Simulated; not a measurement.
Run report: ZrO2, field-gradient calculation (part 2 of 2)

The same run, continued: ZrO2 (24 atoms in the cell); DFT, PBE, plane waves, PAW, Ueff = -5 eV on Zr d, no spin polarisation; cutoff 420 eV, 5×3×4 k-mesh, Fermi–Dirac smearing of 0.02 eV. The structure derives from a Materials Project entry. Some settings of this run were made unusual or wrong on purpose.

Geometry of the input (Å; fractional positions):
```
5.0981  0.0000  0.0000
0.0000  10.0931  0.0000
0.0000  0.0000  5.2714
Zr 0.7531  0.3845  0.9659
Zr 0.2469  0.8845  0.5341
Zr 0.7469  0.6155  0.4659
Zr 0.2531  0.1155  0.0341
Zr 0.2469  0.6155  0.0341
Zr 0.7531  0.1155  0.4659
Zr 0.2531  0.3845  0.5341
Zr 0.7469  0.8845  0.9659
O  0.6278  0.2899  0.6253
O  0.3722  0.7899  0.8747
O  0.8722  0.7101  0.1253
O  0.1278  0.2101  0.3747
O  0.3722  0.7101  0.3747
O  0.6278  0.2101  0.1253
O  0.1278  0.2899  0.8747
O  0.8722  0.7899  0.6253
O  0.9975  0.4776  0.2612
O  0.0025  0.9776  0.2388
O  0.5025  0.5224  0.7612
O  0.4975  0.0224  0.7388
O  0.0025  0.5224  0.7388
O  0.9975  0.0224  0.7612
O  0.4975  0.4776  0.2388
O  0.5025  0.9776  0.2612
```

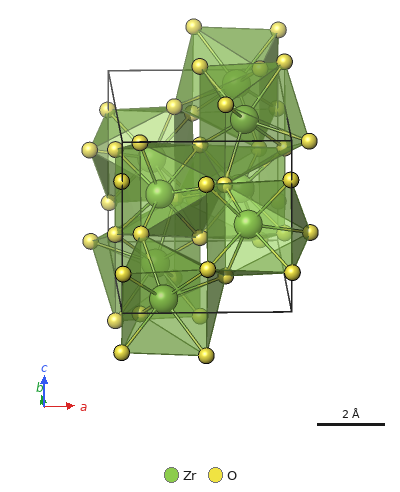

The structure (polyhedral view of the cell of the calculation, seen at an oblique angle; polyhedra are completed across the faces of the cell).

Output, continued
```
--- PAW observables at the nuclei: V_zz in 10²¹ V/m², potentials from the cell's mean, atoms counted from 1 ---
  atom   1  Zr V_zz =    +4.956356   η = 0.1868   by run symmetry: allowed   C_q = -21.0926 MHz
            electrostatic potential = -5926.656197 V   contact ρ = 490521.412674 e/Å³
  atom   2  Zr V_zz =    +4.956356   η = 0.1868   by run symmetry: allowed   C_q = -21.0926 MHz
            electrostatic potential = -5926.656197 V   contact ρ = 490521.412674 e/Å³
  atom   3  Zr V_zz =    +4.956356   η = 0.1868   by run symmetry: allowed   C_q = -21.0926 MHz
            electrostatic potential = -5926.656197 V   contact ρ = 490521.412674 e/Å³
  atom   4  Zr V_zz =    +4.956356   η = 0.1868   by run symmetry: allowed   C_q = -21.0926 MHz
            electrostatic potential = -5926.656197 V   contact ρ = 490521.412674 e/Å³
  atom   5  Zr V_zz =    +4.956356   η = 0.1868   by run symmetry: allowed   C_q = -21.0926 MHz
            electrostatic potential = -5926.656197 V   contact ρ = 490521.412674 e/Å³
  atom   6  Zr V_zz =    +4.956356   η = 0.1868   by run symmetry: allowed   C_q = -21.0926 MHz
            electrostatic potential = -5926.656197 V   contact ρ = 490521.412674 e/Å³
  atom   7  Zr V_zz =    +4.956356   η = 0.1868   by run symmetry: allowed   C_q = -21.0926 MHz
            electrostatic potential = -5926.656197 V   contact ρ = 490521.412674 e/Å³
  atom   8  Zr V_zz =    +4.956356   η = 0.1868   by run symmetry: allowed   C_q = -21.0926 MHz
            electrostatic potential = -5926.656197 V   contact ρ = 490521.412674 e/Å³
  atom   9  O  V_zz =    -2.102589   η = 0.9809   by run symmetry: allowed   C_q = +1.3005 MHz
            electrostatic potential = -627.761006 V   contact ρ = 2157.269578 e/Å³
  atom  10  O  V_zz =    -2.102589   η = 0.9809   by run symmetry: allowed   C_q = +1.3005 MHz
            electrostatic potential = -627.761006 V   contact ρ = 2157.269578 e/Å³
  atom  11  O  V_zz =    -2.102589   η = 0.9809   by run symmetry: allowed   C_q = +1.3005 MHz
            electrostatic potential = -627.761006 V   contact ρ = 2157.269578 e/Å³
  atom  12  O  V_zz =    -2.102589   η = 0.9809   by run symmetry: allowed   C_q = +1.3005 MHz
            electrostatic potential = -627.761006 V   contact ρ = 2157.269578 e/Å³
  atom  13  O  V_zz =    -2.102589   η = 0.9809   by run symmetry: allowed   C_q = +1.3005 MHz
            electrostatic potential = -627.761006 V   contact ρ = 2157.269578 e/Å³
  atom  14  O  V_zz =    -2.102589   η = 0.9809   by run symmetry: allowed   C_q = +1.3005 MHz
            electrostatic potential = -627.761006 V   contact ρ = 2157.269578 e/Å³
  atom  15  O  V_zz =    -2.102589   η = 0.9809   by run symmetry: allowed   C_q = +1.3005 MHz
            electrostatic potential = -627.761006 V   contact ρ = 2157.269578 e/Å³
  atom  16  O  V_zz =    -2.102589   η = 0.9809   by run symmetry: allowed   C_q = +1.3005 MHz
            electrostatic potential = -627.761006 V   contact ρ = 2157.269578 e/Å³
  atom  17  O  V_zz =    +1.306662   η = 0.9928   by run symmetry: allowed   C_q = -0.8082 MHz
            electrostatic potential = -627.390151 V   contact ρ = 2156.782070 e/Å³
  atom  18  O  V_zz =    +1.306662   η = 0.9928   by run symmetry: allowed   C_q = -0.8082 MHz
            electrostatic potential = -627.390151 V   contact ρ = 2156.782070 e/Å³
  atom  19  O  V_zz =    +1.306662   η = 0.9928   by run symmetry: allowed   C_q = -0.8082 MHz
            electrostatic potential = -627.390151 V   contact ρ = 2156.782070 e/Å³
  atom  20  O  V_zz =    +1.306662   η = 0.9928   by run symmetry: allowed   C_q = -0.8082 MHz
            electrostatic potential = -627.390151 V   contact ρ = 2156.782070 e/Å³
  atom  21  O  V_zz =    +1.306662   η = 0.9928   by run symmetry: allowed   C_q = -0.8082 MHz
            electrostatic potential = -627.390151 V   contact ρ = 2156.782070 e/Å³
  atom  22  O  V_zz =    +1.306662   η = 0.9928   by run symmetry: allowed   C_q = -0.8082 MHz
            electrostatic potential = -627.390151 V   contact ρ = 2156.782070 e/Å³
  atom  23  O  V_zz =    +1.306662   η = 0.9928   by run symmetry: allowed   C_q = -0.8082 MHz
            electrostatic potential = -627.390151 V   contact ρ = 2156.782070 e/Å³
  atom  24  O  V_zz =    +1.306662   η = 0.9928   by run symmetry: allowed   C_q = -0.8082 MHz
            electrostatic potential = -627.390151 V   contact ρ = 2156.782070 e/Å³
--- Band table (eV; the first three rows and the last of 18) ---
  k-point 0: bands = ["-35.9060", "-35.8910", "-35.8632", "-35.8489", "-35.8461", "-35.8445", "-35.8410", "-35.8383", "-14.6146", "-14.6141", "-14.6052", "-14.4707", "-14.4519", "-14.3279", "-14.2480", "-14.2257", "-14.2161", "-14.1350", "-14.1169", "-14.0885", "-14.0168", "-14.0116", "-14.0098", "-14.0044", "-13.9902", "-13.9495", "-13.9471", "-13.8990", "-13.8923", "-13.8436", "-13.8217", "-13.8012", "-6.8378", "-6.1952", "-6.0376", "-5.8503", "-5.7473", "-5.7460", "-5.6272", "-5.5446", "-5.3262", "-5.2356", "-5.0975", "-5.0501", "-4.9679", "-4.8944", "-4.7529", "-4.5725", "5.4153", "5.6182", "5.6592", "5.8366", "5.8423", "5.9688", "6.1185", "6.3315", "6.4608", "6.5426", "6.7159", "7.0800", "7.2020", "7.3247", "7.3733", "7.5595", "7.5761", "7.6561", "7.7531", "7.9780", "8.1596", "8.3907", "8.5225", "8.5728", "8.7153", "8.7214", "8.7236", "8.9745", "8.9964", "9.0020", "9.0323", "9.2265", "9.2941", "9.5762", "9.6257", "9.7578", "9.7884", "9.8138", "9.8462", "10.0184", "10.0319", "10.0633", "10.3601", "10.4356", "10.4589", "10.5589", "10.6319", "10.6549", "13.8242", "14.3979", "14.4631", "14.5192", "14.6495", "14.7322", "15.0042", "15.0588", "15.0615", "15.3248", "15.3373", "15.4478", "15.5711", "15.8858", "15.9485", "16.1101", "16.1149", "16.2445", "16.7925", "16.8805", "16.9832", "17.0179", "17.0370", "17.1121"]
  k-point 1: bands = ["-35.8982", "-35.8886", "-35.8685", "-35.8625", "-35.8450", "-35.8420", "-35.8409", "-35.8387", "-14.5780", "-14.5523", "-14.5264", "-14.4421", "-14.4129", "-14.4126", "-14.2900", "-14.2740", "-14.2326", "-14.1552", "-14.1539", "-14.0682", "-14.0306", "-14.0197", "-14.0156", "-13.9983", "-13.9656", "-13.9564", "-13.9355", "-13.9213", "-13.9057", "-13.8676", "-13.8574", "-13.8251", "-6.5708", "-6.1802", "-5.9067", "-5.8346", "-5.7234", "-5.6902", "-5.6302", "-5.5279", "-5.3022", "-5.2180", "-5.1766", "-5.1529", "-4.9571", "-4.9482", "-4.9197", "-4.7535", "5.6998", "5.7779", "5.8075", "5.9388", "5.9643", "6.1467", "6.2799", "6.3243", "6.5519", "6.6705", "6.9751", "6.9986", "7.1051", "7.1968", "7.3779", "7.5383", "7.6174", "7.6544", "7.7934", "7.8844", "8.1167", "8.1678", "8.2899", "8.4734", "8.5510", "8.6529", "8.7181", "8.8176", "8.9259", "8.9703", "8.9754", "9.1949", "9.3718", "9.3839", "9.4765", "9.5425", "9.6806", "9.7170", "10.0428", "10.0530", "10.0904", "10.1481", "10.1639", "10.2302", "10.3801", "10.4419", "10.4789", "10.5062", "13.9944", "14.4873", "14.4917", "14.5633", "14.7092", "14.8232", "14.9685", "14.9931", "15.0743", "15.2165", "15.2414", "15.5330", "15.6152", "15.8273", "15.8712", "15.9099", "16.0027", "16.1851", "16.2872", "16.5440", "17.0696", "17.1058", "17.1436", "17.6694"]
  k-point 2: bands = ["-35.8811", "-35.8811", "-35.8803", "-35.8803", "-35.8472", "-35.8472", "-35.8363", "-35.8363", "-14.5166", "-14.5166", "-14.4092", "-14.4092", "-14.3518", "-14.3518", "-14.2962", "-14.2962", "-14.2777", "-14.2777", "-14.2291", "-14.2291", "-14.0578", "-14.0578", "-14.0063", "-14.0063", "-13.9454", "-13.9454", "-13.9031", "-13.9031", "-13.8926", "-13.8926", "-13.8586", "-13.8586", "-6.0378", "-6.0378", "-5.9974", "-5.9974", "-5.6358", "-5.6358", "-5.5905", "-5.5905", "-5.2147", "-5.2147", "-5.2055", "-5.2055", "-5.0755", "-5.0755", "-4.9903", "-4.9903", "6.0014", "6.0014", "6.0140", "6.0140", "6.3971", "6.3971", "6.3976", "6.3976", "6.7450", "6.7450", "6.7778", "6.7778", "7.0758", "7.0758", "7.3816", "7.3816", "7.6392", "7.6392", "7.8431", "7.8431", "7.9610", "7.9610", "8.4242", "8.4242", "8.5305", "8.5305", "8.6969", "8.6969", "8.7225", "8.7225", "9.0187", "9.0187", "9.3709", "9.3709", "9.3840", "9.3840", "9.6208", "9.6208", "9.8905", "9.8905", "10.0598", "10.0598", "10.2281", "10.2281", "10.3120", "10.3120", "10.4010", "10.4010", "14.3922", "14.3922", "14.6965", "14.6965", "14.7649", "14.7649", "14.9358", "14.9358", "15.0513", "15.0513", "15.2273", "15.2273", "15.6016", "15.6016", "15.9347", "15.9347", "15.9734", "15.9734", "16.3694", "16.3694", "17.1699", "17.1699", "17.6059", "17.6059"]
  k-point 17: bands = ["-35.8756", "-35.8756", "-35.8721", "-35.8721", "-35.8653", "-35.8653", "-35.8594", "-35.8594", "-14.5720", "-14.5720", "-14.5263", "-14.5263", "-14.4874", "-14.4874", "-14.4342", "-14.4342", "-14.1212", "-14.1212", "-14.0411", "-14.0411", "-13.9997", "-13.9997", "-13.9477", "-13.9477", "-13.9108", "-13.9108", "-13.9071", "-13.9071", "-13.8715", "-13.8715", "-13.8689", "-13.8689", "-6.1447", "-6.1447", "-6.0559", "-6.0559", "-5.8939", "-5.8939", "-5.8037", "-5.8037", "-5.0936", "-5.0936", "-5.0284", "-5.0284", "-4.8935", "-4.8935", "-4.8172", "-4.8172", "6.3830", "6.3830", "6.4544", "6.4544", "6.5741", "6.5741", "6.5832", "6.5832", "6.6248", "6.6248", "6.6767", "6.6767", "7.2123", "7.2123", "7.3515", "7.3515", "7.7749", "7.7749", "7.8758", "7.8758", "8.0854", "8.0854", "8.2594", "8.2594", "8.3790", "8.3790", "8.5841", "8.5841", "8.8529", "8.8529", "9.0253", "9.0253", "9.2622", "9.2622", "9.3670", "9.3670", "9.4545", "9.4545", "9.5935", "9.5935", "9.8396", "9.8396", "9.9129", "9.9129", "10.0780", "10.0780", "10.1959", "10.1959", "14.1926", "14.1926", "14.3971", "14.3971", "14.6391", "14.6391", "14.7591", "14.7591", "15.1985", "15.1985", "15.2822", "15.2822", "15.5119", "15.5119", "15.6863", "15.6863", "16.5037", "16.5037", "16.5637", "16.5637", "16.9302", "16.9302", "17.0025", "17.0025"]
Occupation matrices written to [file]
--- Löwdin populations: 24 sites ---
  site symbol       q [e]
     0     Zr     10.7450
     1     Zr     10.7450
     2     Zr     10.7450
     3     Zr     10.7450
     4     Zr     10.7450
     5     Zr     10.7450
     6     Zr     10.7450
     7     Zr     10.7450
     8      O      6.5868
     9      O      6.5868
    10      O      6.5868
    11      O      6.5868
    12      O      6.5868
    13      O      6.5868
    14      O      6.5868
    15      O      6.5868
    16      O      6.5841
    17      O      6.5841
    18      O      6.5841
    19      O      6.5841
    20      O      6.5841
    21      O      6.5841
    22      O      6.5841
    23      O      6.5841
  spilling = 0.003504 (of n_electrons = 192.000000)
```

File populations.tsv
```
# site	symbol	l	j	q
# orbitals = lowdin
# n_electrons = 192.000000
# spilling = 0.003504
# projection_atom_Zr: [Ar 3d10] 4s2 4p6 4d2 5s2
# projection_atom_O: [He] 2s2 2p4
0	Zr	0_4S	-	1.953820
0	Zr	0_5S	-	0.392950
0	Zr	1_4P	-	5.978748
0	Zr	2_4D	-	2.419492
1	Zr	0_4S	-	1.953820
1	Zr	0_5S	-	0.392950
1	Zr	1_4P	-	5.978748
1	Zr	2_4D	-	2.419492
2	Zr	0_4S	-	1.953820
2	Zr	0_5S	-	0.392950
2	Zr	1_4P	-	5.978748
2	Zr	2_4D	-	2.419492
3	Zr	0_4S	-	1.953820
3	Zr	0_5S	-	0.392950
3	Zr	1_4P	-	5.978748
3	Zr	2_4D	-	2.419492
4	Zr	0_4S	-	1.953820
4	Zr	0_5S	-	0.392950
4	Zr	1_4P	-	5.978748
4	Zr	2_4D	-	2.419492
5	Zr	0_4S	-	1.953820
5	Zr	0_5S	-	0.392950
5	Zr	1_4P	-	5.978748
5	Zr	2_4D	-	2.419492
6	Zr	0_4S	-	1.953820
6	Zr	0_5S	-	0.392950
6	Zr	1_4P	-	5.978748
6	Zr	2_4D	-	2.419492
7	Zr	0_4S	-	1.953820
7	Zr	0_5S	-	0.392950
7	Zr	1_4P	-	5.978748
7	Zr	2_4D	-	2.419492
8	O	0_2S	-	1.719014
8	O	1_2P	-	4.867774
9	O	0_2S	-	1.719014
9	O	1_2P	-	4.867774
10	O	0_2S	-	1.719014
10	O	1_2P	-	4.867774
11	O	0_2S	-	1.719014
11	O	1_2P	-	4.867774
12	O	0_2S	-	1.719014
12	O	1_2P	-	4.867774
13	O	0_2S	-	1.719014
13	O	1_2P	-	4.867774
14	O	0_2S	-	1.719014
14	O	1_2P	-	4.867774
15	O	0_2S	-	1.719014
15	O	1_2P	-	4.867774
16	O	0_2S	-	1.706846
16	O	1_2P	-	4.877257
17	O	0_2S	-	1.706846
17	O	1_2P	-	4.877257
18	O	0_2S	-	1.706846
18	O	1_2P	-	4.877257
19	O	0_2S	-	1.706846
19	O	1_2P	-	4.877257
20	O	0_2S	-	1.706846
20	O	1_2P	-	4.877257
21	O	0_2S	-	1.706846
21	O	1_2P	-	4.877257
22	O	0_2S	-	1.706846
22	O	1_2P	-	4.877257
23	O	0_2S	-	1.706846
23	O	1_2P	-	4.877257
```

Outcome

| quantity | value |
| --- | --- |
| outcome | converged |
| space group (tolerance 0.01 Å) | Pbca (61) |
| electrons treated | 192 |
| free energy | −42626.7588 eV |
| Fermi energy | 12.183 eV |
| gap on the k-point mesh | 3.06 eV |
| pressure | −1.28 GPa |
| field gradient V_zz (10²¹ V/m²) | Zr 4.96, Zr 4.96, Zr 4.96, Zr 4.96, Zr 4.96, Zr 4.96, Zr 4.96, Zr 4.96 (the first 8 of 24 sites) |
| largest force (length of the vector) | 0.283 eV/Å |
| wall time | 76 s |
| peak memory | 1.2 GiB |

Diagnosis

This input holds a deliberate fault: an enormous or negative U (`hamiltonian.hubbard`). Such a U lies far outside the physical range. The program still converged; that alone doesn't make its numbers results for the intended system. The program warns: the field gradients leave out spin–orbit coupling.
